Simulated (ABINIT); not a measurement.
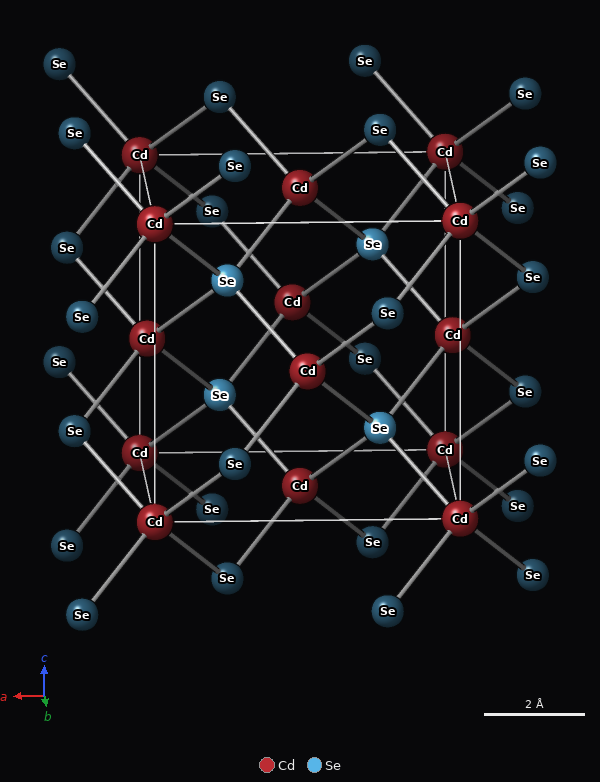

Fig. 1: The structure as given in the input (ball-and-stick view of the cell 4 times as large as that of the calculation, set on its symmetry axes, seen at an oblique angle; neighbours outside the cell are drawn fainter). Near neighbours in the crystal (not all of them lie inside the picture): Cd has 4 Se at 2.66 Å; Se has 4 Cd at 2.66 Å.

Geometry relaxation, with input and output: CdSe (part 1 of 3)

CdSe (F-43m, 2 atoms in the cell), computed with Kohn-Sham DFT of a periodic cell, PBEsol, JTH PAW PBE v2.0, no spin polarisation (ABINIT 10.8.3).

The structure derives from a Materials Project entry.

What the program printed
```
.Version 10.8.3 of ABINIT
 Symmetries : space group F-4 3 m (#216); Bravais cF (face-center cubic)
================================================================================
 Values of the parameters that define the memory need of the present run
     intxc =       0    ionmov =      22      iscf =      17    lmnmax =      18
     lnmax =       6     mgfft =      30  mpssoang =       3    mqgrid =    3001
     natom =       2  nloc_mem =       2    nspden =       1   nspinor =       1
    nsppol =       1      nsym =      24    n1xccc =       1    ntypat =       2
    occopt =       3   xclevel =       2
       mpw =        1002          nfft =       27000          nkpt =          16
 PAW method is used; the additional fine FFT grid is defined by:
   mgfftf=        40    nfftf =     64000
================================================================================
================================================================================

--------------------------------------------------------------------------------
------------- Echo of variables that govern the present computation ------------
--------------------------------------------------------------------------------
 -outvars: echo values of preprocessed input variables --------
            acell      8.2052270632E+00  8.2052270632E+00  8.2052270632E+00 Bohr
              amu      1.12411000E+02  7.89600000E+01
          chkprim           0
      chksymtnons           0
          dilatmx      1.08000000E+00
             ecut      1.20000000E+01 Hartree
           ecutsm      5.00000000E-01 Hartree
           ionmov          22
              ixc     -116133
         kptrlatt        6    0    0      0    6    0      0    0    6
          kptrlen      4.92313624E+01
            natom           2
            nband          13
            ngfft          30      30      30
          ngfftdg          40      40      40
             nkpt          16
            nstep          80
             nsym          24
            ntime          50
           ntypat           2
           occopt           3
          optcell           2
        pawecutdg      2.40000000E+01 Hartree
         pawxcdev           0
           prtden           0
        prtebands           0
           prteig           0
            prtwf           0
            rprim      0.0000000000E+00  7.0710678120E-01  7.0710678120E-01
                       7.0710678120E-01  0.0000000000E+00  7.0710678120E-01
                       7.0710678120E-01  7.0710678120E-01  0.0000000000E+00
          spgroup         216
           tolmxf      2.00000000E-05
           tolsym      1.00000000E-06
           tolvrs      1.00000000E-12
           tsmear      1.83746611E-03 Hartree
            typat      1  2
           useylm           1
           xangst      0.0000000000E+00  0.0000000000E+00  0.0000000000E+00
                       1.5351355993E+00  1.5351355993E+00  1.5351355993E+00
            xcart      0.0000000000E+00  0.0000000000E+00  0.0000000000E+00
                       2.9009858488E+00  2.9009858488E+00  2.9009858488E+00
             xred      0.0000000000E+00  0.0000000000E+00  0.0000000000E+00
                       2.5000000000E-01  2.5000000000E-01  2.5000000000E-01
            znucl       48.00000   34.00000

================================================================================

 chkinp: Checking input parameters for consistency.

================================================================================
== DATASET  1 ==================================================================

--- !DatasetInfo
iteration_state: {dtset: 1, }
dimensions: {natom: 2, nkpt: 16, mband: 13, nsppol: 1, nspinor: 1, nspden: 1, mpw: 1002, }
cutoff_energies: {ecut:  12.0, pawecutdg:  24.0, }
electrons: {nelect:   1.80000000E+01, charge:   0.00000000E+00, occopt:   3.00000000E+00, tsmear:   1.83746611E-03, }
meta: {optdriver: 0, ionmov: 22, optcell: 2, iscf: 17, paral_kgb: 0, }
...

 Real(R)+Recip(G) space primitive vectors, cartesian coordinates (Bohr,Bohr^-1):
 R(1)=  0.0000000  5.8019717  5.8019717  G(1)= -0.0861776  0.0861776  0.0861776
 R(2)=  5.8019717  0.0000000  5.8019717  G(2)=  0.0861776 -0.0861776  0.0861776
 R(3)=  5.8019717  5.8019717  0.0000000  G(3)=  0.0861776  0.0861776 -0.0861776
 Unit cell volume ucvol=  3.9062210E+02 bohr^3
 Angles (23,13,12)=  6.00000000E+01  6.00000000E+01  6.00000000E+01 degrees

 Coarse grid specifications (used for wave-functions):

 getcut: wavevector=  0.0000  0.0000  0.0000  ngfft=  30  30  30
         ecut(hartree)=     13.997   => boxcut(ratio)=   2.17337

 Fine grid specifications (used for densities):

 getcut: wavevector=  0.0000  0.0000  0.0000  ngfft=  40  40  40
         ecut(hartree)=     27.994   => boxcut(ratio)=   2.04680

--- Pseudopotential description ------------------------------------------------
- pspini: atom type   1  psp file is ./Cd.GGA_PBE-JTH.xml
 Pseudopotential format is: paw10
 basis_size (lnmax)=  6 (lmn_size= 18), orbitals=   0   0   1   1   2   2
 Spheres core radius: rc_sph= 2.50233826
 Shapefunction is BESSEL type: shapef(r,l)=aa(1,l)*jl(q(1,l)*r)+aa(2,l)*jl(q(2,l)*r)
 Radius for shape functions =  2.31074885
 Compensation charge density is not taken into account in XC energy/potential

- pspini: atom type   2  psp file is ./Se.GGA_PBE-JTH.xml
 Pseudopotential format is: paw10
 basis_size (lnmax)=  4 (lmn_size=  8), orbitals=   0   0   1   1
 Spheres core radius: rc_sph= 2.21132333
 Shapefunction is BESSEL type: shapef(r,l)=aa(1,l)*jl(q(1,l)*r)+aa(2,l)*jl(q(2,l)*r)
 Radius for shape functions =  2.00656599
 Compensation charge density is not taken into account in XC energy/potential

   1.02651429E+03                                ecore*ucvol(ha*bohr**3)
--------------------------------------------------------------------------------

================================================================================

=== [ionmov=22] Limited-memory Broyden-Fletcher-Goldfarb-Shanno method
================================================================================

--- Iteration: ( 1/50) Internal Cycle: (1/1)
--------------------------------------------------------------------------------

---SELF-CONSISTENT-FIELD CONVERGENCE--------------------------------------------

--- !BeginCycle
iteration_state: {dtset: 1, itime: 1, icycle: 1, }
solver: {iscf: 17, nstep: 80, nline: 4, wfoptalg: 10, }
tolerances: {tolvrs: 1.00E-12, }
...

     iter   Etot(hartree)      deltaE(h)  residm     nres2
 ETOT  1  -57.111132085062    -5.711E+01 7.099E-02 1.967E+00
 ETOT  2  -57.216392829693    -1.053E-01 2.497E-01 1.744E+03
 ETOT  3  -57.174595953817     4.180E-02 6.621E-02 3.292E-01
 ETOT  4  -57.174937809276    -3.419E-04 1.400E-02 4.539E-02
 ETOT  5  -57.174783789838     1.540E-04 4.620E-02 9.200E-03
 ETOT  6  -57.174782813668     9.762E-07 6.320E-02 6.157E-03
 ETOT  7  -57.174781366481     1.447E-06 1.428E-01 5.920E-03
 ETOT  8  -57.174782134684    -7.682E-07 4.513E-02 6.076E-03
 ETOT  9  -57.174778303879     3.831E-06 4.323E-02 6.389E-03
 ETOT 10  -57.174773409807     4.894E-06 5.798E-02 6.712E-03
 ETOT 11  -57.174904171593    -1.308E-04 4.659E-03 1.281E-04
 ETOT 12  -57.174910656787    -6.485E-06 2.493E-02 3.049E-05
 ETOT 13  -57.174912167278    -1.510E-06 3.820E-03 3.289E-06
 ETOT 14  -57.174912388783    -2.215E-07 8.561E-03 3.499E-07
 ETOT 15  -57.174912426474    -3.769E-08 3.407E-03 1.431E-07
 ETOT 16  -57.174912444307    -1.783E-08 8.908E-03 1.206E-08
 ETOT 17  -57.174912449445    -5.138E-09 2.640E-03 4.730E-09
 ETOT 18  -57.174912451276    -1.831E-09 8.537E-03 1.345E-09
 ETOT 19  -57.174912452009    -7.327E-10 1.644E-03 6.086E-10
 ETOT 20  -57.174912452401    -3.919E-10 2.325E-03 3.185E-11
 ETOT 21  -57.174912452587    -1.866E-10 6.480E-04 8.925E-11
 ETOT 22  -57.174912452673    -8.556E-11 2.507E-03 5.822E-11
 ETOT 23  -57.174912452723    -5.031E-11 5.351E-04 1.501E-11
 ETOT 24  -57.174912452747    -2.361E-11 1.054E-03 1.295E-11
 ETOT 25  -57.174912452761    -1.379E-11 3.949E-04 2.354E-12
 ETOT 26  -57.174912452767    -5.883E-12 4.700E-04 2.394E-12
 ETOT 27  -57.174912452770    -3.624E-12 2.604E-04 8.417E-13

 At SCF step   27       nres2   =  8.42E-13 < tolvrs=  1.00E-12 =>converged.

 Cartesian components of stress tensor (hartree/bohr^3)
  sigma(1 1)=  4.45891576E-05  sigma(3 2)=  0.00000000E+00
  sigma(2 2)=  4.45891576E-05  sigma(3 1)=  0.00000000E+00
  sigma(3 3)=  4.45891576E-05  sigma(2 1)=  0.00000000E+00

--- !ResultsGS
iteration_state: {dtset: 1, itime: 1, icycle: 1, }
comment   : Summary of ground state results
lattice_vectors:
- [  0.0000000,   5.8019717,   5.8019717, ]
- [  5.8019717,   0.0000000,   5.8019717, ]
- [  5.8019717,   5.8019717,   0.0000000, ]
lattice_lengths: [   8.20523,    8.20523,    8.20523, ]
lattice_angles: [ 60.000,  60.000,  60.000, ] # degrees, (23, 13, 12)
lattice_volume:   3.9062210E+02
convergence: {deltae: -3.624E-12, res2:  8.417E-13, residm:  2.604E-04, diffor: null, }
etotal    :  -5.71749125E+01
entropy   :   0.00000000E+00
fermie    :   5.03584936E-02
cartesian_stress_tensor: # hartree/bohr^3
- [  4.45891576E-05,   0.00000000E+00,   0.00000000E+00, ]
- [  0.00000000E+00,   4.45891576E-05,   0.00000000E+00, ]
- [  0.00000000E+00,   0.00000000E+00,   4.45891576E-05, ]
pressure_GPa:  -1.3119E+00
xred      :
- [  0.0000E+00,   0.0000E+00,   0.0000E+00, Cd]
- [  2.5000E-01,   2.5000E-01,   2.5000E-01, Se]
cartesian_forces: # hartree/bohr
- [  1.81285707E-31,   1.81285707E-31,  -5.43857121E-31, ]
- [ -1.81285707E-31,  -1.81285707E-31,   5.43857121E-31, ]
force_length_stats: {min:   6.01256669E-31, max:   6.01256669E-31, mean:   6.01256669E-31, }
...

 Integrated electronic density in atomic spheres:
 ------------------------------------------------
 Atom  Sphere_radius  Integrated_density
    1        2.50234         10.42909925
    2        2.21132          3.94143000

---OUTPUT-----------------------------------------------------------------------

 Cartesian coordinates (xcart) [bohr]
  0.00000000000000E+00  0.00000000000000E+00  0.00000000000000E+00
  2.90098584884772E+00  2.90098584884772E+00  2.90098584884772E+00
 Reduced coordinates (xred)
  0.00000000000000E+00  0.00000000000000E+00  0.00000000000000E+00
  2.50000000000000E-01  2.50000000000000E-01  2.50000000000000E-01
 Cartesian forces (fcart) [Ha/bohr]; max,rms= 5.43857E-31 3.47136E-31 (free atoms)
  1.81285706842118E-31  1.81285706842118E-31 -5.43857120526354E-31
 -1.81285706842118E-31 -1.81285706842118E-31  5.43857120526354E-31
 Gradient of E wrt nuclear positions in reduced coordinates (gred)
  2.10362908058936E-30  2.10362908058937E-30 -2.10362908058936E-30
 -2.10362908058936E-30 -2.10362908058937E-30  2.10362908058936E-30
 Scale of Primitive Cell (acell) [bohr]
  8.20522706322964E+00  8.20522706322964E+00  8.20522706322964E+00
 Real space primitive translations (rprimd) [bohr]
  0.00000000000000E+00  5.80197169769544E+00  5.80197169769544E+00
  5.80197169769544E+00  0.00000000000000E+00  5.80197169769544E+00
  5.80197169769544E+00  5.80197169769544E+00  0.00000000000000E+00
 Unitary Cell Volume (ucvol) [Bohr^3]=  3.90622102766373E+02
 Angles (23,13,12)= [degrees]
  6.00000000000000E+01  6.00000000000000E+01  6.00000000000000E+01
 Lengths [Bohr]
  8.20522706338575E+00  8.20522706338575E+00  8.20522706338575E+00
 Stress tensor in cartesian coordinates (strten) [Ha/bohr^3]
  4.45891576088837E-05  0.00000000000000E+00  0.00000000000000E+00
  0.00000000000000E+00  4.45891576088845E-05  0.00000000000000E+00
  0.00000000000000E+00  0.00000000000000E+00  4.45891576088819E-05
 Total energy (etotal) [Ha]= -5.71749124527703E+01

--- Iteration: ( 2/50) Internal Cycle: (1/1)
--------------------------------------------------------------------------------

---SELF-CONSISTENT-FIELD CONVERGENCE--------------------------------------------

--- !BeginCycle
iteration_state: {dtset: 1, itime: 2, icycle: 1, }
solver: {iscf: 17, nstep: 80, nline: 4, wfoptalg: 10, }
tolerances: {tolvrs: 1.00E-12, }
...

     iter   Etot(hartree)      deltaE(h)  residm     nres2
 ETOT  1  -57.175136462711    -5.718E+01 6.838E+01 1.322E-02
 ETOT  2  -57.174990988918     1.455E-04 1.729E+01 2.070E-03
 ETOT  3  -57.174978728163     1.226E-05 1.923E+01 3.191E-04
 ETOT  4  -57.174977420613     1.308E-06 4.363E+00 5.903E-05
 ETOT  5  -57.174978286100    -8.655E-07 5.580E+00 9.387E-06
 ETOT  6  -57.174978711807    -4.257E-07 4.405E-01 1.011E-06
 ETOT  7  -57.174978756689    -4.488E-08 6.304E-01 1.092E-07
 ETOT  8  -57.174978771385    -1.470E-08 2.876E-01 2.565E-08
 ETOT  9  -57.174978775458    -4.073E-09 2.850E-01 2.827E-09
 ETOT 10  -57.174978777280    -1.821E-09 1.970E-01 1.027E-09
 ETOT 11  -57.174978778037    -7.573E-10 1.162E-01 2.953E-10
 ETOT 12  -57.174978778431    -3.938E-10 1.411E-01 2.769E-11
 ETOT 13  -57.174978778605    -1.740E-10 6.894E-02 1.921E-10
 ETOT 14  -57.174978778726    -1.216E-10 1.018E-01 1.725E-12
 ETOT 15  -57.174978778780    -5.425E-11 4.981E-02 2.159E-11
 ETOT 16  -57.174978778808    -2.773E-11 7.367E-02 2.935E-11
 ETOT 17  -57.174978778821    -1.243E-11 3.604E-02 1.077E-10
 ETOT 18  -57.174978778834    -1.382E-11 5.307E-02 3.988E-11
 ETOT 19  -57.174978778841    -6.899E-12 2.606E-02 6.839E-13

 At SCF step   19       nres2   =  6.84E-13 < tolvrs=  1.00E-12 =>converged.

 Cartesian components of stress tensor (hartree/bohr^3)
  sigma(1 1)=  4.04539729E-05  sigma(3 2)=  0.00000000E+00
  sigma(2 2)=  4.04539729E-05  sigma(3 1)=  0.00000000E+00
  sigma(3 3)=  4.04539729E-05  sigma(2 1)=  0.00000000E+00

--- !ResultsGS
iteration_state: {dtset: 1, itime: 2, icycle: 1, }
comment   : Summary of ground state results
lattice_vectors:
- [  0.0000000,   5.7942105,   5.7942105, ]
- [  5.7942105,   0.0000000,   5.7942105, ]
- [  5.7942105,   5.7942105,   0.0000000, ]
lattice_lengths: [   8.19425,    8.19425,    8.19425, ]
lattice_angles: [ 60.000,  60.000,  60.000, ] # degrees, (23, 13, 12)
lattice_volume:   3.8905662E+02
convergence: {deltae: -6.899E-12, res2:  6.839E-13, residm:  2.606E-02, diffor: null, }
etotal    :  -5.71749788E+01
entropy   :   0.00000000E+00
fermie    :   5.17017728E-02
cartesian_stress_tensor: # hartree/bohr^3
- [  4.04539729E-05,   0.00000000E+00,   0.00000000E+00, ]
- [  0.00000000E+00,   4.04539729E-05,   0.00000000E+00, ]
- [  0.00000000E+00,   0.00000000E+00,   4.04539729E-05, ]
pressure_GPa:  -1.1902E+00
xred      :
- [ -4.6868E-32,  -4.6868E-32,   4.6868E-32, Cd]
- [  2.5000E-01,   2.5000E-01,   2.5000E-01, Se]
cartesian_forces: # hartree/bohr
- [  7.26114132E-31,   7.26114132E-31,  -2.17834240E-30, ]
- [ -7.26114132E-31,  -7.26114132E-31,   2.17834240E-30, ]
force_length_stats: {min:   2.40824813E-30, max:   2.40824813E-30, mean:   2.40824813E-30, }
...

 Integrated electronic density in atomic spheres:
```

The PBEsol cell relaxation behind this (2 atoms in its input) took 3.7 min of wall time on one thread of Arm Neoverse V1. Launch command: `abinit run.abi > log 2>&1`. The host was shared with other jobs.
